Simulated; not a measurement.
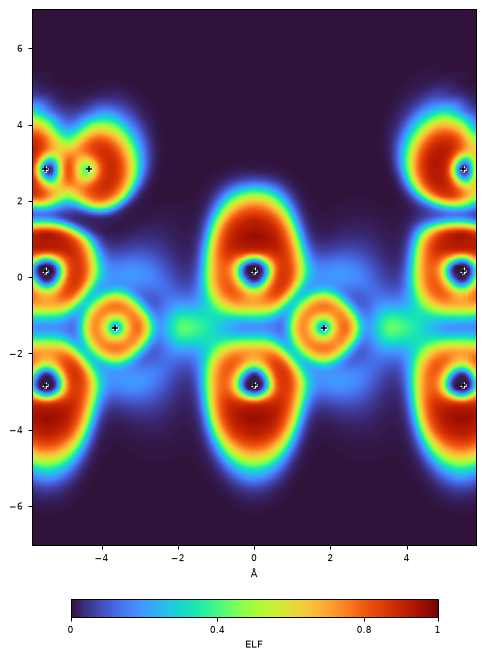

The ELF on a plane through atoms (crosses mark nuclei in the plane).

These are results of Kohn-Sham DFT of a periodic cell, PBE, built-in PAW, not measurements.

Candidates:
A. MnV, a = 2.90 Å, b = 2.90 Å, c = 2.90 Å, α = 90.00°, β = 90.00°, γ = 90.00°. Space group Pm-3m; computed pressure about −7 GPa in this cell; the program warned that a starting moment wasn't kept; spin-polarised, but the moments vanished.
B. Mo4S8NO (slab), a = 6.33 Å, b = 6.33 Å, c = 21.00 Å, α = 90.00°, β = 90.00°, γ = 120.00°. Not relaxed (largest force component 1.4 eV/Å).
C. CoO, a = 4.25 Å, b = 4.25 Å, c = 4.24 Å, α = 90.00°, β = 90.00°, γ = 90.00°. Space group Fm-3m; spin-polarised.

**Which candidate gave the map?**

Candidate B: Mo4S8NO on the (110) plane of the calculation cell, a cut from vacuum to vacuum, which holds S, Mo, N and O. N–O (1.16 Å): the ELF peaks at about 0.80 between the atoms (inside overlapping PAW spheres, so only a guide): a multiple bond. Mo–S (2.36 Å): the ELF peaks at about 0.85 in the valence shell of S, 0.8 Å from its nucleus, and is about 0.45 at the midpoint.

Run times: 3 timed runs behind this (inputs of 2 to 14 atoms) needed 5.8 to 32 s of wall time each, on 2 to 4 threads of Arm Neoverse V1 or Arm Neoverse V2. Among them: PBE single point, 5.8 s on 2 threads; PBE cell relaxation, 24 s on 2 threads. The times give a sense of scale, and aren't a controlled comparison. The hosts were shared, and the program was a development build.
